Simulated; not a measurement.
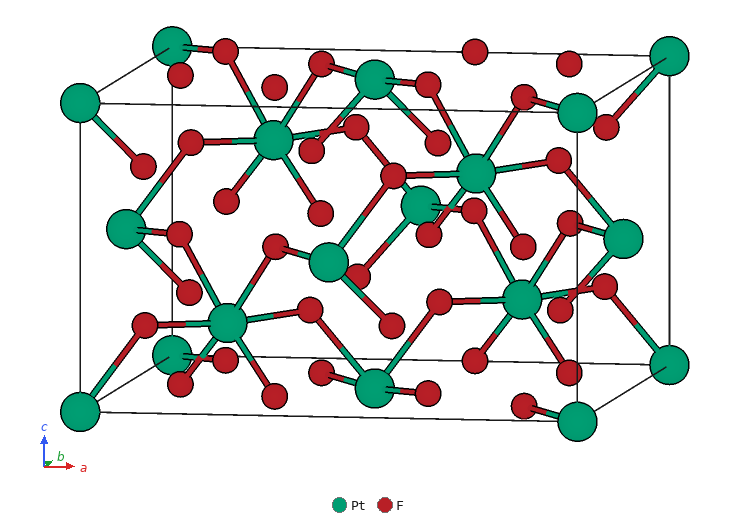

View slightly off an axis, drawn as a ball-and-stick model. The lines enclose the conventional unit cell; boundary atoms appear with their images. Cell: a = 9.43 Å, b = 9.74 Å, c = 5.80 Å, α = 90.00°, β = 90.00°, γ = 90.00°.

What is drawn is a measured structure from the Crystallography Open Database, scaled to 104.8 % of the listed volume; it hasn't been relaxed. It went into a calculation with the program.

### Caption:

The structure is one of PtF₄. The space group is Fdd2 (No. 43); the lattice is face-centred orthorhombic. With Z = 8, the cell contains 8 Pt, 32 F. Pt bonds to six F in a distorted octahedral arrangement at about 1.8 to 2.1 Å. F takes two kinds of site: 16b with two Pt in a bent arrangement at about 2.0 to 2.1 Å; 16b with one Pt at about 1.8 Å. The bonds build a three-dimensional framework.

Computational set-up: DFT, PAW plane waves, HSE06, a cutoff energy of 420 eV, k-points about 0.65 Å⁻¹ apart, cold smearing of 0.036 eV, no spin polarisation.

### What does the calculation say: metal or gapped?

An insulator at this level, with a gap of 3.20 eV on the k-mesh.

### Predict the Bader charges.

Pt +2.07 e; F -0.54 to -0.50 e.

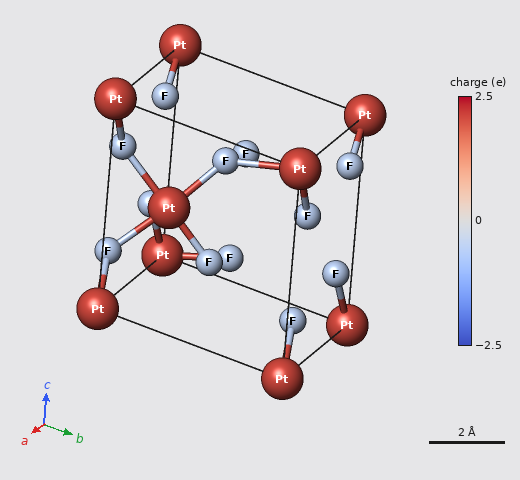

The atoms coloured by those charges. The run's cell of 10 atoms is drawn, so axes and origin can differ from the first picture.

### Does this geometry sit at a stationary point of the energy?

No. The largest force is 2.06 eV/Å, on Pt. The pressure is -3.5 GPa, so the cell would contract. The stress isn't hydrostatic: its largest component is 5.8 GPa in size.

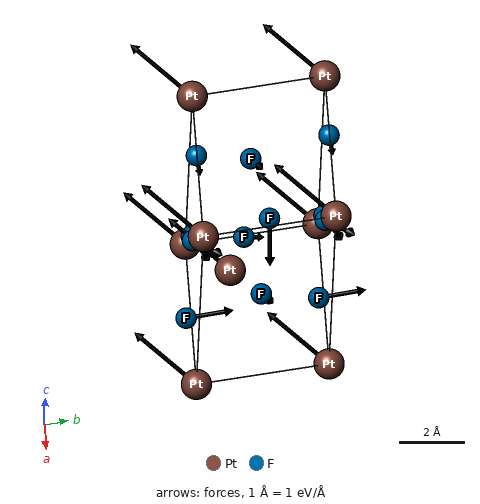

The forces as arrows. The run's cell of 10 atoms is drawn, so axes and origin can differ from the first picture.

Timing: the run behind this (10 atoms in its input) needed 92 s of wall time on 2 threads (processor not recorded). The program was a development build.
